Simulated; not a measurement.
Ti: several calculations on one system

### Relaxation

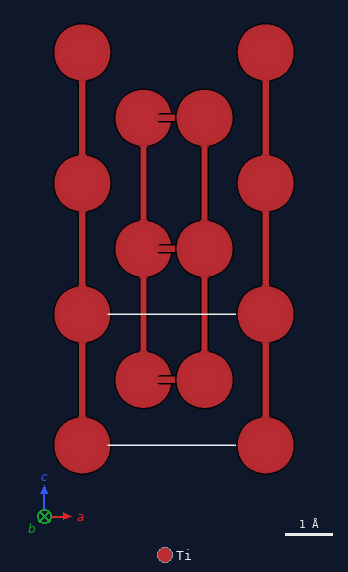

Starting structure of a crystal of Ti (set up in P6/mmm). Style: ball-and-stick. Shown: the cell of the calculation, repeated 1 × 1 × 3 with one cell outlined, along the b axis.

All numbers below come from an electronic-structure code, DFT PBEsol, scalar-relativistic, plane waves, PAW.

Input file:
```yaml
crystal:
  lattice:
    - [4.5673748306, 0.0, 0.0]
    - [-2.2836874153, 3.9554626319, 0.0]
    - [0.0, 0.0, 2.82624427]
  atoms:
    - { symbol: Ti, position: [0.0, 0.0, 0.0] }
    - { symbol: Ti, position: [0.33333333, 0.66666667, 0.5] }
    - { symbol: Ti, position: [0.66666667, 0.33333333, 0.5] }
basis:
  ecutwfc: 420
kpoints:
  mp_grid: { grid: [12, 12, 14] }
hamiltonian:
  xc: pbesol
scf:
  occupations: { method: gaussian, width: 0.1 }
output:
  forces: true
  stress: true
  eigenvalues: true
relax:
  adjacent_minimum: "off"
  f_tol: 0.005
  max_steps: 80
  cell: { stress_tol: 0.05 }
```

Command:
```bash
dft run input.yaml --threads 2 --pin off --max-ram 5120MiB --backend cpu --events-out ev --progress --plain --runs-dir out
```

### Predict the outcome.

No atom moves by more than 0.005 Å relative to the cell. Cell: a = b 4.567 → 4.515 Å (−1.1 %), c 2.826 → 2.799 Å (−1.0 %). Volume −3.2 %. Some distances before and after: Ti1–Ti2 2.992 → 2.959 Å, Ti2–Ti3 2.637 → 2.607 Å, Ti1–Ti1 2.826 → 2.799 Å. The space group stays P6/mmm (No. 191). The energy falls by 6.5 meV per atom in 3 accepted moves (4 points after the start). All forces vanish by symmetry, so only the cell relaxes. The pressure goes from −3.71 to −0.01 GPa. The SCF was repeated once at an unchanged geometry on a basis and grid sized afresh for the cell, which shifted the energy by less than 0.05 meV per atom at most.

The end point in the same view:

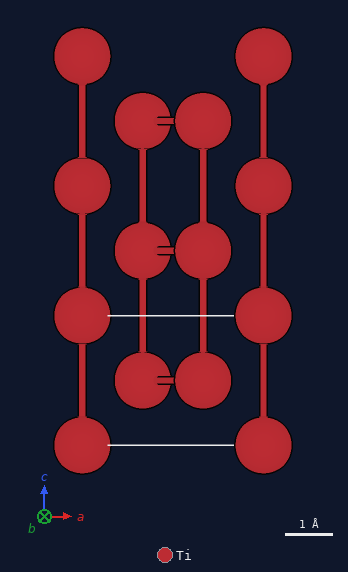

### Relaxation

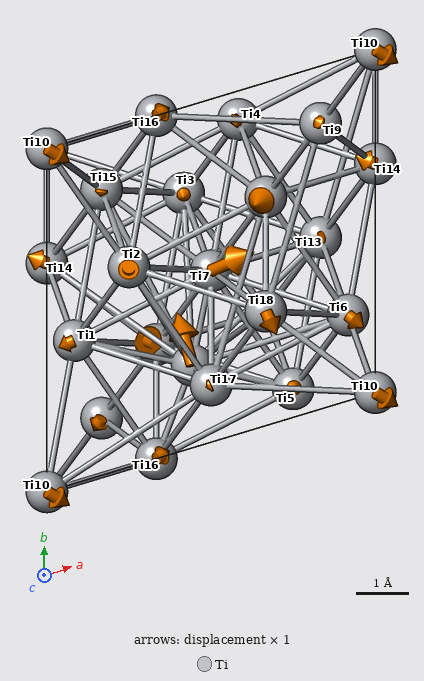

This is a relaxation of a defect cell of composition Ti. The starting structure is drawn; orange arrows show the displacements, at their true length.

The picture is a ball-and-stick view of the cell of the calculation (origin shifted), seen along the c axis.

Case: Ti interstitial, charge +0, atoms relaxed.

Method: DFT PBE, scalar-relativistic, plane waves, PAW. Set-up: plane-wave cutoff 420 eV; k-point mesh 4 × 4 × 4; occupations gaussian; smearing width 0.1 eV; mesh shifted by (0.5, 0.5, 0.5); no spin polarisation; atoms relaxed in a fixed cell; force threshold 0.02 eV/Å; at most 60 steps.

> What did the optimiser do to the structure, and how much energy did it gain?

The atom that moves furthest is a Ti atom (1.14 Å roughly along [3 0 1]). The lattice vectors keep their values. Some distances before and after: Ti–Ti 2.832 → 4.561 Å, Ti–Ti 5.004 → 3.658 Å, Ti–Ti 2.999 → 4.261 Å, Ti–Ti 3.693 → 4.880 Å. New near contacts form, among them: Ti–Ti (3.87 → 2.70 Å), Ti–Ti (3.87 → 3.12 Å). Near contacts open, among them: Ti–Ti (2.83 → 4.56 Å), Ti–Ti (3.00 → 4.26 Å). The energy falls by 5.543 eV per cell of the calculation in 25 accepted moves (28 points after the start). The largest force component goes from 3.8 to 0.015 eV/Å. The line search rejected the trial steps at points 4, 17, 23 of the run, counted from 0. Cost: 22 min on 4 threads of Intel(R) Xeon(R) Processor @ 2.70GHz, with other jobs on the host, peak memory 1.9 GiB.

Limits of the set-up: the periodic images lie only 7.3 Å apart, so the values are limited by the cell's size.

### Path

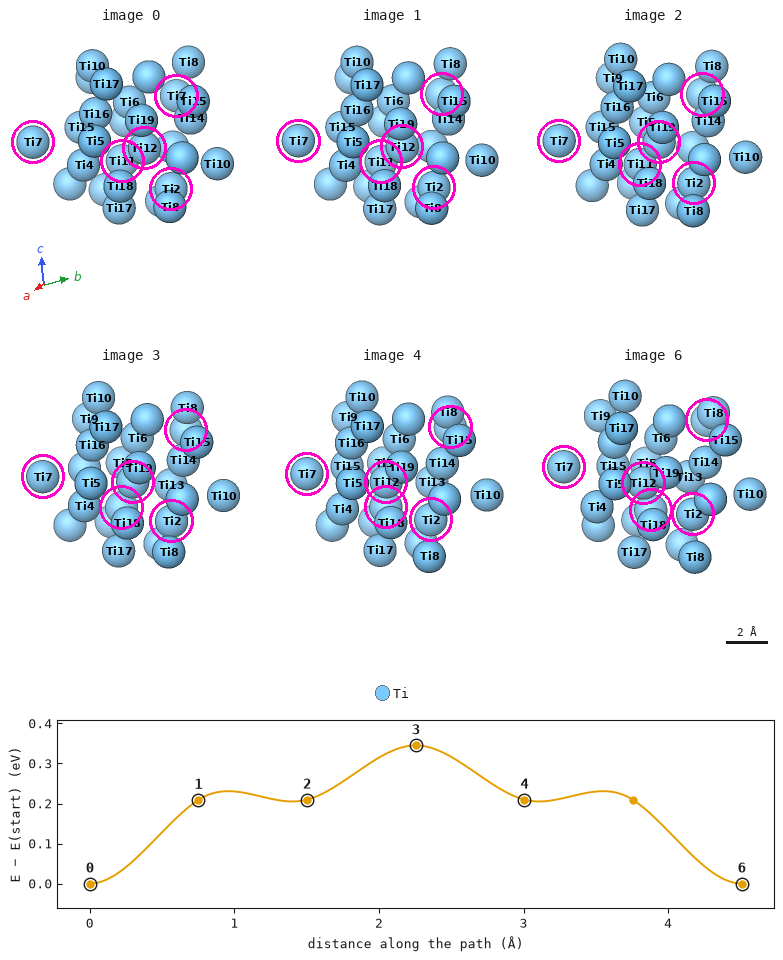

NEB run on a defect cell of composition Ti (19 atoms in the cell). Images are numbered from 0 (start) to 6 (end). A spheres-only model of the atoms within 4.8 Å of the middle of the path, seen slightly off an axis. The atoms that move most are ringed.

Theory: DFT PBE, scalar-relativistic, plane waves, PAW. Settings: plane-wave cutoff 420 eV; k-point mesh 4 × 4 × 4; Gaussian smearing 0.1 eV; 5 movable images; climbing image.

### What happens along the path, and what is the barrier?

The two ends have the same energy, and the highest point, image 3, lies 0.35 eV above the start. A Ti atom travels furthest, 1.20 Å from end to end, roughly along [1 −3 1], on a path that bends up to 0.44 Å away from the straight line. It doesn't move alone: Ti (0.94 Å), Ti (1.20 Å), Ti (0.73 Å), Ti (0.73 Å) move with it. The band converged in 18 iterations. The largest component of the band force went from 0.9 to 0.034 eV/Å. The climbing image converged on the top of the path. Its curvatures weren't checked.

Limits of the set-up: the periodic images lie only 7.3 Å apart, so the values are limited by the cell's size.
